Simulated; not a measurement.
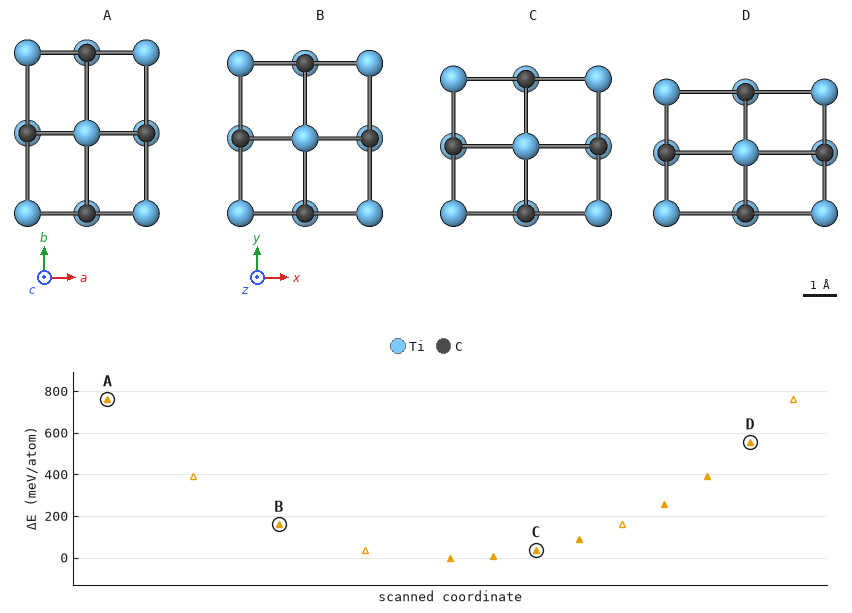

Frames of a one-coordinate scan of solid TiC (Fm-3m). x, y and z are the Cartesian axes of the input. Hollow markers are points alike by symmetry, not computed again. The picture is a ball-and-stick view of the conventional cell (4 times the calculation's cell), seen along the c axis. Lengths and directions refer to the drawn axes.

Computed with DFT PBEsol, scalar-relativistic, plane waves, PAW. Settings: plane-wave cutoff 420 eV; k-point mesh 24 × 24 × 24; occupations gaussian; smearing width 0.15 eV; no spin polarisation. Energies (free energies at the smearing named) are counted from the relaxed crystal.

What is being scanned?

The cell is strained along x and oppositely along y, with the atoms kept at their fractional coordinates. In the frames the strain is −0.15 (A), −0.075 (B), 0.0375 (C), 0.1312 (D). Of the computed points the lowest is at the strain 0.00, 0 meV/atom. At the ends of the scan the energy is 763 meV/atom (−0.15) and 763 meV/atom (0.15). The distortion takes the space group from Fm-3m to Fmmm. At the strain −0.15 the cell of the drawing goes a 4.293 → 3.649 Å, b 4.293 → 4.937 Å.

Time and hardware: 9 of the runs behind this (PBEsol single point; inputs of 2 atoms) needed 5.2 to 19 s of wall time each (median 18 s), on one thread of Intel Xeon Platinum 8488C (Sapphire Rapids). The hosts were shared, and the program was a development build.
